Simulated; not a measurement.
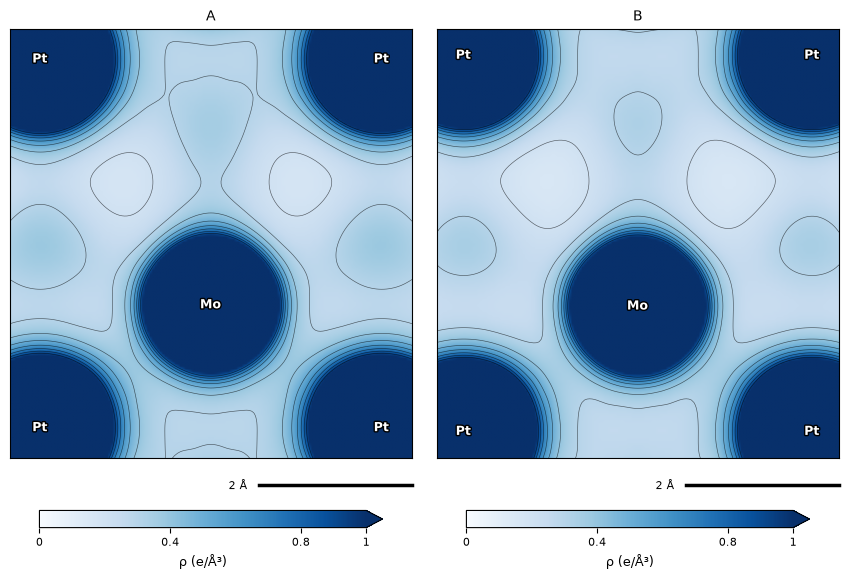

MoPt. The valence electron density of two cells that differ in size, on the (110) plane of each (indices in the axes of the calculation cell), at one length scale and on one colour scale; one has 15.0 and the other 15.9 Å³ an atom.

These are results of Kohn-Sham DFT of a periodic cell, PBEsol, built-in PAW, not measurements.

In a PAW calculation such maps are meaningful between the atoms, not at the nuclei.

Q: Which panel shows the smaller cell, and what does the compression change?

A: Panel A is the smaller cell, by 6 % in volume. From the larger cell to the smaller, Mo–Pt goes from 2.81 to 2.75 Å, and the density at its midpoint from 0.36 to 0.39 e/Å³; the pressure goes from −15 to 0.0 GPa.

Timing: of two timed runs behind this (PBEsol single point; inputs of 2 atoms), the shorter took 2.5 s of wall time and the longer 3.2 s, on 2 threads of Intel Xeon at 2.7 GHz. The hosts were shared, and the program was a development build.
